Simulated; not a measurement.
A series of calculations on Zn

**1. Scan**

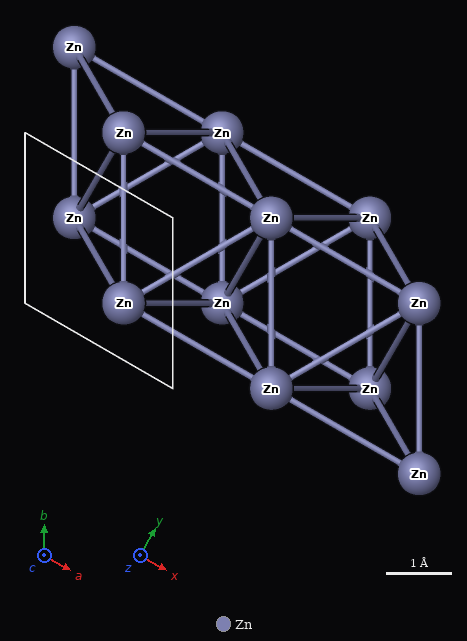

A scan of crystalline Zn (P6_3/mmc): the cell is strained equally along x and y, with the atoms kept at their fractional coordinates. x, y and z are the Cartesian axes of the input. The picture shows the reference cell. Style: ball-and-stick. Shown: the cell of the calculation, repeated 3 × 2 × 1 with one cell outlined, along the c axis.

The calculation used DFT PBE, scalar-relativistic, plane waves, PAW. (plane-wave cutoff 420 eV; k-point mesh 24 × 24 × 10; occupations gaussian; smearing width 0.15 eV; no spin polarisation). Energies (free energies at the smearing named) are counted from the cell as listed in its source, which wasn't relaxed.

```xyz
2
Lattice="2.6648 0.0000 0.0000 -1.3324 2.3078 0.0000 0.0000 0.0000 4.9467" Properties=species:S:1:pos:R:3 pbc="T T T"
Zn    0.0000    1.5385    1.2367
Zn    1.3324    0.7693    3.7100
```

### Give the energy at each point (the strain: −0.0600, −0.0450, −0.0300, −0.0150, 0.0000, 0.0150, 0.0300, 0.0450, 0.0525, 0.0600).

| strain | ΔE (meV/atom) |
| --- | --- |
| −0.0600 | 79.9 |
| −0.0450 | 39.2 |
| −0.0300 | 13.9 |
| −0.0150 | 1.6 |
| 0.0000 | 0.0 |
| 0.0150 | 6.8 |
| 0.0300 | 19.4 |
| 0.0450 | 36.2 |
| 0.0525 | 46.0 |
| 0.0600 | 56.6 |

The lowest computed point lies at the strain 0.00 (0.0 meV/atom). At the ends of the scan the energy is 79.9 meV/atom (−0.06) and 56.6 meV/atom (0.06). The curvature at zero strain, (1/V) d²E/dε², is about 390 GPa; it is C₁₁ + C₂₂ + 2C₁₂ with clamped ions. The distortion keeps the space group P6_3/mmc. At the strain −0.06 the cell of the drawing goes a 2.665 → 2.505 Å, b 2.665 → 2.505 Å.

As a plot:

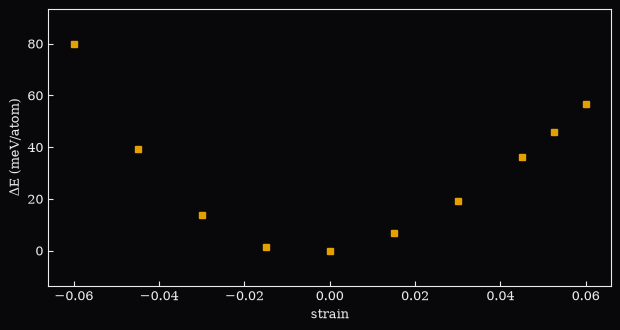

**2. Scan**

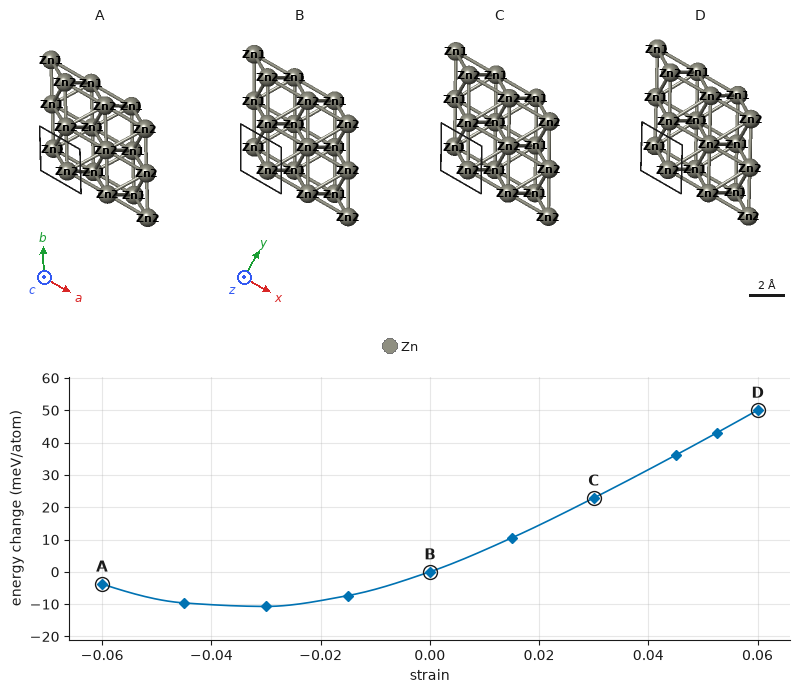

Energy scan for crystalline Zn (P6_3/mmc), in which the cell is strained along y alone, with the atoms kept at their fractional coordinates. x, y and z are the Cartesian axes of the input. The lettered frames are marked on the plot. Style: ball-and-stick. Shown: the cell of the calculation, repeated 3 × 3 × 1 with one cell outlined, along the c axis.

All numbers below come from DFT PBEsol, scalar-relativistic, plane waves, PAW. (plane-wave cutoff 420 eV; k-point mesh 24 × 24 × 10; occupations gaussian; smearing width 0.15 eV; no spin polarisation). Energies (free energies at the smearing named) are counted from the cell as listed in its source, which wasn't relaxed.

### Describe the profile.

Of the computed points the lowest is at the strain −0.03, −10.7 meV/atom. At the ends of the scan the energy is −3.8 meV/atom (−0.06) and 50.0 meV/atom (0.06). The unrelaxed reference is under a pressure of −5.4 GPa, which tilts the curve. The distortion takes the space group from P6_3/mmc to Cmcm. At the strain −0.06 the cell of the drawing goes b 2.665 → 2.546 Å, γ 120.0° → 121.6°.

**3. Energy map**

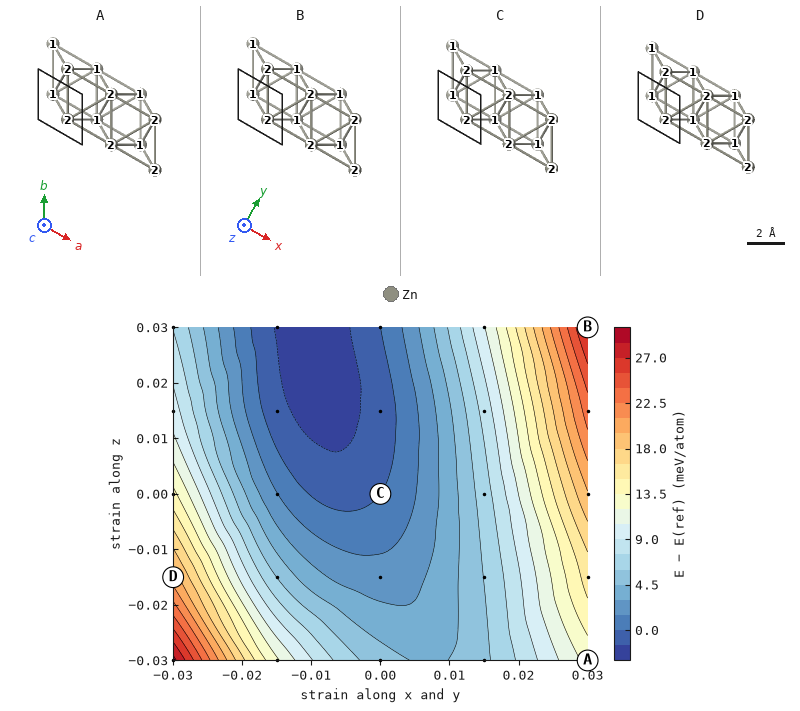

Solid Zn (P6_3/mmc): the cell is strained equally along x and y and separately along z, with the atoms kept at their fractional coordinates. x, y and z are the Cartesian axes of the input. The map is interpolated between the computed points (dots). The lettered frames are marked on it. A ball-and-stick model of the cell of the calculation, repeated 3 × 2 × 1 with one cell outlined, seen along the c axis.

All numbers below come from DFT PBE, scalar-relativistic, plane waves, PAW. (plane-wave cutoff 420 eV; k-point mesh 24 × 24 × 10; occupations gaussian; smearing width 0.15 eV; no spin polarisation). Energies (free energies at the smearing named) are counted from the cell as listed in its source, which wasn't relaxed.

What does the map show?

Answer. In pairs of (strain along x and y; strain along z): the lowest computed point lies at (−0.015, 0.030) (−1.6 meV/atom), the highest at (−0.030, −0.030) (29.0 meV/atom). It lies on the edge of the grid, so the true minimum may be outside the range scanned. The pressure runs from −5.4 GPa at (0.030, 0.030) to 8.1 GPa at (−0.030, −0.030). The frames lie at A (0.030, −0.030): 12.5 meV/atom, B (0.030, 0.030): 27.5 meV/atom, C (0.000, 0.000): 0.0 meV/atom, D (−0.030, −0.015): 20.3 meV/atom.

**4. Energy map**

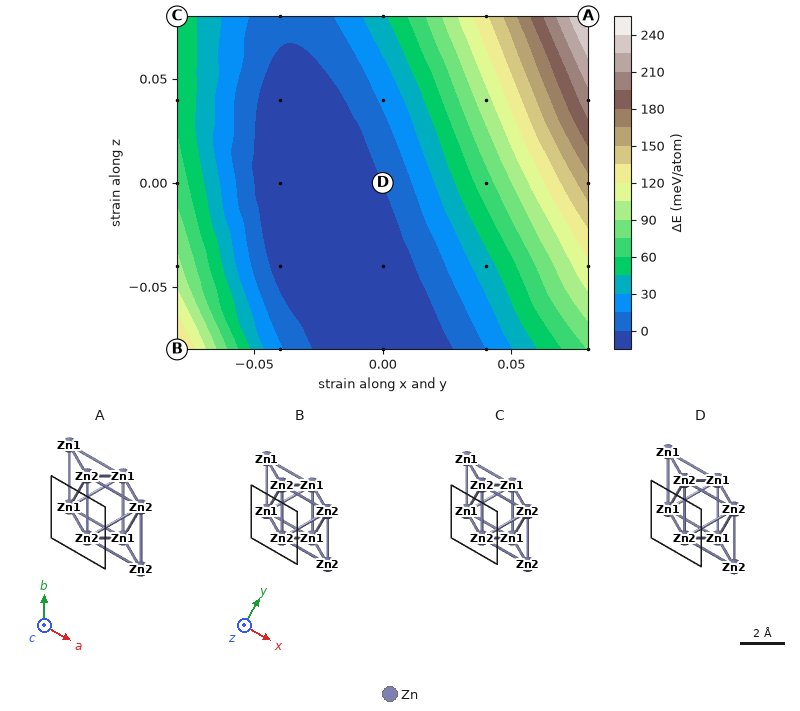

Energy scan for solid Zn (P6_3/mmc), in which the cell is strained equally along x and y and separately along z, with the atoms kept at their fractional coordinates. x, y and z are the Cartesian axes of the input. The map is interpolated between the computed points (dots). The lettered frames are marked on it. A ball-and-stick model of the cell of the calculation, repeated 2 × 2 × 1 with one cell outlined, seen along the c axis.

Computed with DFT PBEsol, scalar-relativistic, plane waves, PAW. Settings: plane-wave cutoff 420 eV; k-point mesh 24 × 24 × 10; occupations gaussian; smearing width 0.15 eV; no spin polarisation. Energies (free energies at the smearing named) are counted from the cell as listed in its source, which wasn't relaxed.

> Where is the lowest point of the map, and what else does it tell?

In pairs of (strain along x and y; strain along z): the lowest computed points lie at (−0.040, 0.000), (0.000, −0.080) (−14.3 meV/atom), the highest at (0.080, 0.080) (246.9 meV/atom). The valley is tilted: raising the in-plane strain is made harder by raising the strain along z. Over the ranges scanned the energy rises more along the first axis, the in-plane strain. The pressure runs from −12.2 GPa at (0.080, 0.080) to 26.5 GPa at (−0.080, −0.080). The frames lie at A (0.080, 0.080): 246.9 meV/atom, B (−0.080, −0.080): 143.4 meV/atom, C (−0.080, 0.080): 55.5 meV/atom, D (0.000, 0.000): 0.0 meV/atom.

Wall time of the runs with 2 atoms in the input, where recorded: PBE single point (34 runs), 7.4 to 12 s each; PBEsol single point (34 runs), 7.8 to 32 s each. They ran on one thread of Arm Neoverse V1 or Arm Neoverse V2. Launch command: `dft run input.yaml --threads 1 --pin off --max-ram 2560MiB --backend cpu --events-out ev --progress --plain --runs-dir out`. Each time covers all that its run computed. The hosts were shared, so the times are rough. The program was a development build.
